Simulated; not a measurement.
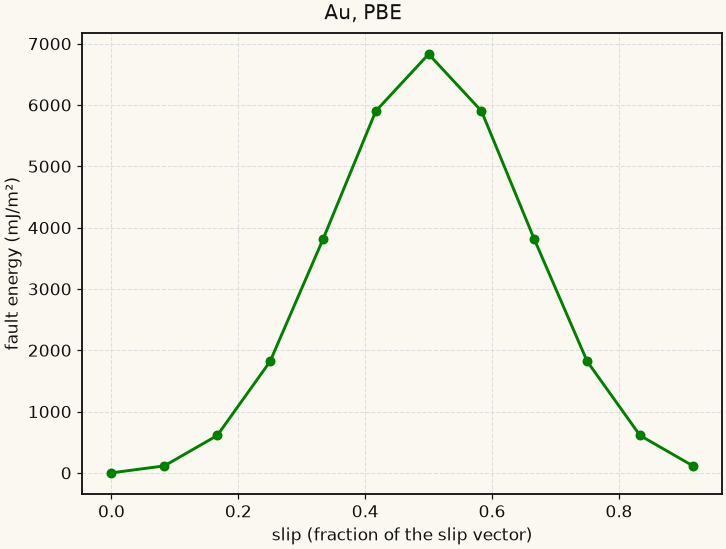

Plotted: fault energy against slip for Au, space group Fm-3m (No. 225).

Starting cell:
```
CELL_PARAMETERS angstrom
-2.07904 -2.07904 0.00000
2.07904 -2.07904 0.00000
0.00000 0.00000 12.47423
ATOMIC_POSITIONS crystal
Au 0.00000 0.00000 0.91665
Au 0.50000 0.50000 0.08332
Au 0.00000 0.00000 0.24998
Au 0.50000 0.50000 0.41665
Au 0.00000 0.00000 0.58332
Au 0.50000 0.50000 0.74998
```

Computed with an electronic-structure code: rigid slide of a crystal across a plane by tilting cell vector c, one fault a cell, unrelaxed, by plane-wave density functional theory with PAW datasets, free energies less that of the undisturbed cell; scalar-relativistic. Level: PBE, no spin polarisation.

```json
{"setting": "wave cutoff", "value": "420 eV"}
{"setting": "k mesh", "value": "20×20×5"}
{"setting": "occupations", "value": "Gaussian"}
{"setting": "smearing width", "value": "0.15 eV"}
{"setting": "k shift", "value": "(0, 0, 0) (mesh steps)"}
{"setting": "start", "value": "relaxed"}
{"setting": "height of the cut", "value": "0 (fraction of cell vector c)"}
{"setting": "slip vector", "value": "(1, -1) (multiples of cell vectors a and b)"}
```

The points at slip 0.5833, 0.6667, 0.75, 0.8333 and 0.9167 follow from computed ones by symmetry.

Question: How high is the barrier to slip, and is there a metastable fault?

Answer: The highest fault energy among the points, the barrier to rigid slip along this vector, is 6830 mJ/m² at slip 0.5; no local minimum, hence no metastable fault, shows among the points.

Question: What does the calculation give for the spacing at cut?

Answer: 2.08 Å.

Run times: 7 of the runs behind this (PBE single point; inputs of 6 atoms) needed 43 s to 1.8 min of wall time each (median 92 s), on 2 threads of Arm Neoverse V1. Launch command: `dft run input.yaml --threads 2 --pin off --max-ram 5120MiB --backend cpu --events-out ev --progress --plain --runs-dir out`. The hosts were shared, and the program was a development build.
